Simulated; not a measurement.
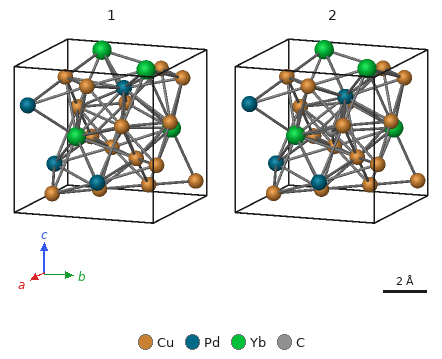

Two geometries of a defect cell of composition Yb4Cu16Pd4C, drawn at one scale. One is the start of a relaxation, the other its converged end. Style: ball-and-stick. Shown: the cell of the calculation (origin shifted), slightly off an axis.

These are results of DFT PBE, scalar-relativistic, plane waves, PAW, not measurements. (plane-wave cutoff 420 eV; k-point mesh 3 × 3 × 3; occupations gaussian; smearing width 0.05 eV; no spin polarisation; atoms relaxed in a fixed cell; force threshold 0.03 eV/Å; at most 40 steps)

Q: Which geometry has the lower energy?

A: Structure 1 is the relaxed one. Atoms near the defect were shaken at random by about 0.05 Å in each direction, so part of the fall in energy undoes that. The energy falls by 2.362 eV per cell of the calculation in 5 accepted moves (6 points after the start). Largest force component: 6.2 eV/Å at the start, 0.016 eV/Å at the end. 1 step only repeated the SCF at the same geometry. The atom that moves furthest is the C atom (0.72 Å along [−3 3 1]). By element the largest moves are C 0.72 Å, Pd 0.42 Å, Cu 0.15 Å, Yb 0.11 Å. The cell stays as it was. Among the contacts that change: C–Yb 3.261 → 2.487 Å, C–Yb 1.807 → 2.475 Å, Cu–Pd 2.975 → 3.461 Å, Cu–Pd 2.955 → 3.427 Å. Bond angles that change, for instance: Cu–C–Yb 116.3° → 87.1°, Pd–C–Yb 68.1° → 95.2°, Cu–C–Yb 108.8° → 86.2°.

Limits of the set-up: the periodic images lie only 7.1 Å apart, so the values are limited by the cell's size; 4f states are treated without a Hubbard U.

Run time: the PBE relaxation behind this (25 atoms in its input) needed 2 min on 8 threads of AMD EPYC 9R45 (Zen 5), with a peak memory of 4.4 GiB. The command was `dft run input.yaml --threads 8 --pin off --max-ram 14336MiB --backend cpu --events-out ev --progress --plain --runs-dir out`. The host was shared, so the time is rough. The program was a development build.
